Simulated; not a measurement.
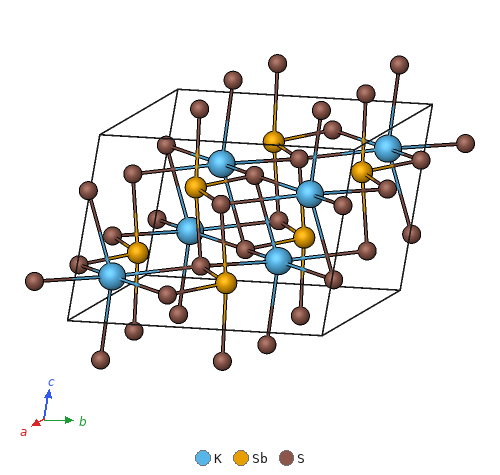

KSbS2, space group C2/c (No. 15), a = 8.864 Å, b = 9.204 Å, c = 6.911 Å, α = 90.00°, β = 122.04°, γ = 90.00°

```json
{"site": "K", "Wyckoff": "4e", "x": "0.5000", "y": "0.6432", "z": "0.2500"}
{"site": "Sb", "Wyckoff": "4e", "x": "0.5000", "y": "0.9087", "z": "0.7500"}
{"site": "S", "Wyckoff": "8f", "x": "0.2969", "y": "0.0740", "z": "0.7780"}
```

The structure is a calculation's input; it may be strained or unrelaxed.

> Compute the Voronoi cell of each site (no radii): faces and volume.

```csv
site,faces above 1 % of the sphere,volume (Å³),solid angle by neighbour (%)
K,12,33.90,S 87 Sb 7 K 6
Sb,8,27.23,S 93 K 7
S,9,29.18,Sb 47 K 44 S 10
```

Weighted by multiplicity the volumes add up to the cell volume, 478.0 Å³.

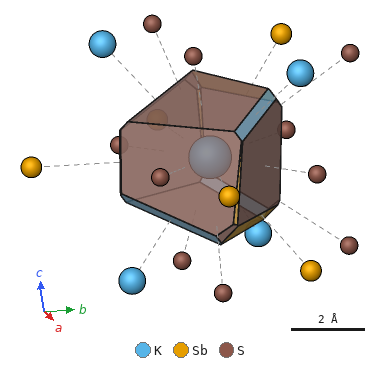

The computed Voronoi cell of K, with the neighbours that bound it.

Timing: the PBE single point behind this (8 atoms in its input) took 53 s (wall time) on one thread of Arm Neoverse V2, with a peak memory of 0.82 GiB. The host was shared, so the time is rough. The program was a development build.
